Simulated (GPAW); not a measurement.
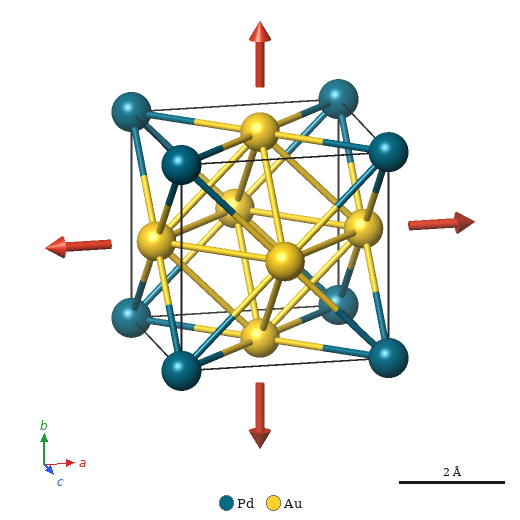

PdAu₃, Cu₃Au (L1₂) type, space group Pm-3m (No. 221). The run's cell of 4 atoms is drawn unstrained, with atoms on its boundary repeated; the arrows mark the Cartesian directions x (along a) and y (along b), along which it is stretched or compressed while the other dimension is held. The atoms keep their fractional positions. The cell is a structure listed in the Materials Project. It needn't be the stable form of this composition.

Alike in all runs: GPAW 26.7.0; functional PBEsol; potentials PAW data sets generated in the run's folder for this functional; cutoff 600 eV; k mesh 7 × 7 × 7 on the run's cell of 4 atoms; occupations fermi-dirac, width 0.05 eV; no spin polarisation; no spin-orbit coupling. Stress is positive in compression, averaged over the directions named.

```tsv
strain (%)	ΔE (meV/atom)	stress along x/y (GPa)	stress across, z (GPa)
−4	44.4	15.14	12.01
−2	?	?	?
−1	-2.3	0.75	0.12
0	0.0	-2.95	-2.95
+1	9.7	-6.17	-5.67
+2	25.9	-8.96	-8.09
+4	74.9	-13.33	-12.22
```

### Fit the stress along the strain with a parabola, read off its slope at zero strain, and fill in the missing row.

The slope at zero strain is -355 GPa per unit strain, so the clamped-ion biaxial stiffness at fixed height (C11 + C12 in these axes where the plane is isotropic) is about 350 GPa. The fit puts the stress at −2 % at 5.13 GPa. The run gave 4.98 GPa along, 3.59 GPa across and ΔE = 3.7 meV/atom.

### At which strain does the stress along the strained direction vanish?

Near −0.8 %: the cell as given is stretched along it at this level of theory (-2.9 GPa), so the energy is least there and not at zero.

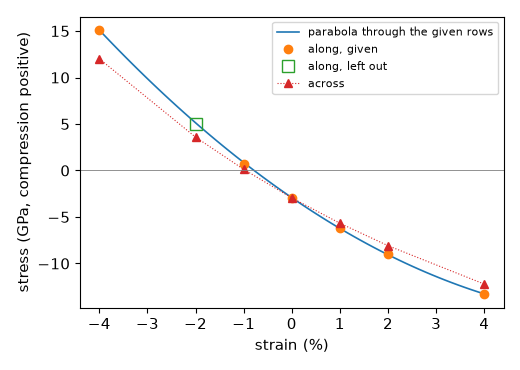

Stress against strain.

Caveat: the density grid can change from cell to cell, which puts small steps into energies and stress; the slope belongs to a cell under 3 GPa of tension, not to the crystal at rest; spin-orbit coupling is left out, which matters for Au, if less for volumes and forces than for levels.

Timing: 7 timed runs behind this (PBEsol single point; inputs of 4 atoms) took 51 to 99 s of wall time each (median 94 s), on one thread of Arm Neoverse V1. The hosts were shared with other jobs.
